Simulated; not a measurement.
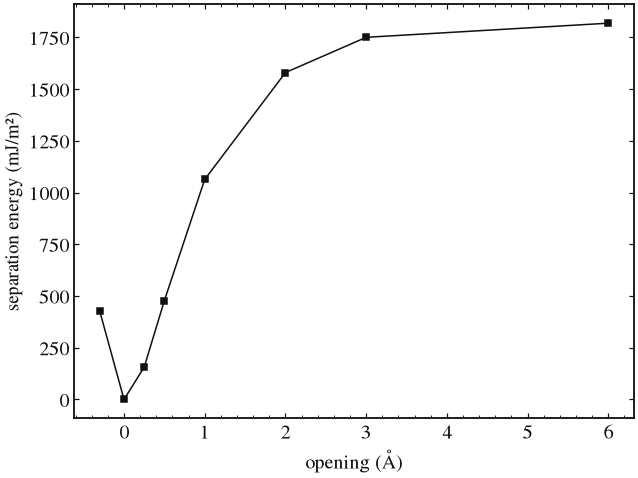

The plot gives the computed separation energy against opening for Al, space group P6_3/mmc (No. 194).

The given structure:
```yaml
crystal:
  lattice:
    - [-2.82220, 0.00000, 0.00000]
    - [-1.41110, -2.44410, 0.00000]
    - [0.00000, 0.00000, 18.52412]
  atoms:
    - { symbol: Al, position: [0.00000, 0.00000, 0.81250] }
    - { symbol: Al, position: [0.00000, 0.00000, 0.31250] }
    - { symbol: Al, position: [0.33333, 0.33333, 0.93750] }
    - { symbol: Al, position: [0.33333, 0.33333, 0.43750] }
    - { symbol: Al, position: [0.00000, 0.00000, 0.06250] }
    - { symbol: Al, position: [0.00000, 0.00000, 0.56250] }
    - { symbol: Al, position: [0.66667, 0.66667, 0.18750] }
    - { symbol: Al, position: [0.66667, 0.66667, 0.68750] }
```

Computed with an electronic-structure code: rigid opening of a crystal across a plane by lengthening cell vector c along the normal, one cut a cell, unrelaxed, by plane-wave density functional theory with PAW datasets, free energies less that of the undisturbed cell; scalar-relativistic. Level: r2SCAN, no spin polarisation.

wave cutoff 500 eV; k mesh 19×19×3; occupations Gaussian; smearing width 0.15 eV; k shift (0, 0, 0) (mesh steps); start relaxed; height of the cut 0 (fraction of cell vector c).

From this curve and the settings, what does the calculation give for the traction at the same points?

The traction goes from −32.52 GPa at opening −0.30 Å to 0.01 GPa at 6.00 Å, not monotonically, with a high of 13.70 GPa at 0.50 Å.

```tsv
opening (Å)	traction (GPa)
-0.30	-32.52
0.00	-0.32
0.25	10.99
0.50	13.70
1.00	8.90
2.00	2.79
3.00	0.92
6.00	0.01
```

Run times: 8 of the runs behind this (r2SCAN single point; inputs of 8 atoms) took 12 to 33 s of wall time each (median 27 s), on 2 threads of Intel Xeon Platinum 8259CL (Skylake/Cascade Lake). Launch command: `dft run input.yaml --threads 2 --pin off --max-ram 5120MiB --backend cpu --events-out ev --progress --plain --runs-dir out`. The hosts were shared, and the program was a development build.
